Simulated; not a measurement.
The structure in question:

```xyz
32
Lattice="6.2324 0.0000 0.0000 0.0000 6.2324 0.0000 0.0000 0.0000 8.5140" Properties=species:S:1:pos:R:3 pbc="T T T"
Al    1.5581    1.5581    0.5394
Al    1.5581    1.5581    4.9464
Al    4.6743    1.5581    0.5394
Al    4.6743    1.5581    4.9464
Al    0.0000    3.1162    2.7429
Al    0.0000    3.1162    7.1499
Ga    0.0000    0.0000    2.7429
Ga    0.0000    0.0000    7.1499
N     4.7073    3.1162    1.6178
N     4.7073    3.1162    6.0248
N     1.5251    3.1162    1.6178
N     1.5251    3.1162    6.0248
N     0.0000    1.5911    8.2750
N     0.0000    1.5911    3.8680
N     0.0000    4.6413    8.2750
N     0.0000    4.6413    3.8680
Al    4.6743    4.6743    0.5394
Al    4.6743    4.6743    4.9464
Al    1.5581    4.6743    0.5394
Al    1.5581    4.6743    4.9464
Al    3.1162    0.0000    2.7429
Al    3.1162    0.0000    7.1499
Ga    3.1162    3.1162    2.7429
Ga    3.1162    3.1162    7.1499
N     1.5911    0.0000    1.6178
N     1.5911    0.0000    6.0248
N     4.6413    0.0000    1.6178
N     4.6413    0.0000    6.0248
N     3.1162    4.7073    8.2750
N     3.1162    4.7073    3.8680
N     3.1162    1.5251    8.2750
N     3.1162    1.5251    3.8680
```

Question: What does this file describe?

Answer: The stoichiometry is Al₃GaN₄. The atoms follow space group Cmm2 (No. 35); the Bravais lattice is base-centred orthorhombic. Atoms per cell: 32 (12 Al, 4 Ga, 16 N). The polyhedra are AlN4 tetrahedra and GaN4 tetrahedra; they share corners. Each Al has four N in a distorted tetrahedral arrangement at 1.74 to 1.90 Å. Around each Ga lie four N in a tetrahedral arrangement at 1.95 Å. The neighbours of N are three Al and one Ga in a distorted tetrahedral arrangement (1.74 to 1.90 Å to Al, 1.95 Å to Ga). The bonds build a three-dimensional framework.

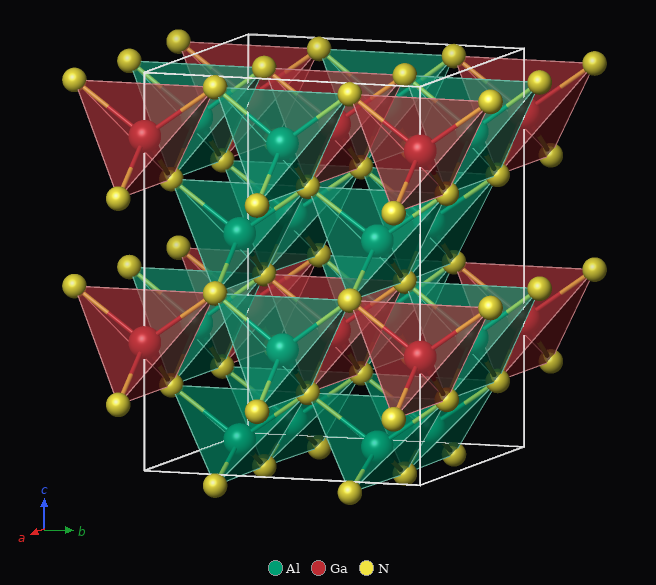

Structure drawing (polyhedral), viewed slightly off an axis. One conventional unit cell is framed, with atoms on its boundary repeated. Some neighbours outside the box are added. Colours: aluminium teal, gallium red, nitrogen yellow.

The structure comes from a structure listed in the Materials Project. The crystal was then opened or pressed together across a cut. An electronic-structure calculation with the program was run on it.

At this level of theory the run's own cell isn't at rest (compressed, at 9 GPa and forces up to 4.2 eV/Å), so its distances can differ from those at equilibrium, the more so the softer the solid.

The PBEsol single point behind this (16 atoms in its input) took 14 s on 2 threads of Intel Xeon Platinum 8259CL (Skylake/Cascade Lake), with a peak memory of 0.54 GiB. Launch command: `dft run input.yaml --threads 2 --pin off --max-ram 5120MiB --backend cpu --events-out ev --progress --plain --runs-dir out`. The host was shared, so the time is rough. The program was a development build.
